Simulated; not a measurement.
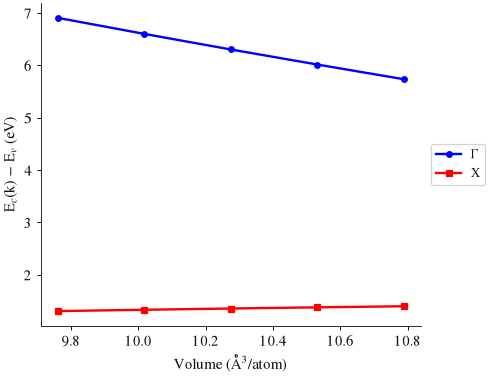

Lowest conduction level at Γ, counted from the valence-band top at Γ, and the lowest one over the whole k mesh, at X.

System: zincblende SiC, space group F-43m, 2 atoms in the primitive cell. The cell is scaled uniformly. Computed with an electronic-structure code: PBE, all-electron LAPW, no spin polarisation, no spin-orbit coupling, 16×16×16 k mesh.

Q: How does each level move from 9.76 Å³/atom to 10.79 Å³/atom?

A: Γ falls by 1.18 eV and X rises by 0.10 eV.

Q: What are the deformation potentials dE/d ln V?

A: Straight lines against ln V have slopes of −11.7 eV at Γ and +0.9 eV at X.

The values:
```csv
volume,Γ (eV),X (eV),pressure (GPa)
9.76 Å³/atom,6.91,1.30,17.9
10.02 Å³/atom,6.60,1.33,11.0
10.27 Å³/atom,6.30,1.35,4.8
10.53 Å³/atom,6.02,1.37,−0.6
10.79 Å³/atom,5.73,1.40,−5.4
```

LDA, GGA and most meta-GGA functionals understate gaps.

Timing: 5 timed runs behind this (inputs of 2 atoms) took 11 to 13 s of wall time each (median 12 s), on one thread (processor not recorded). The program was a development build.
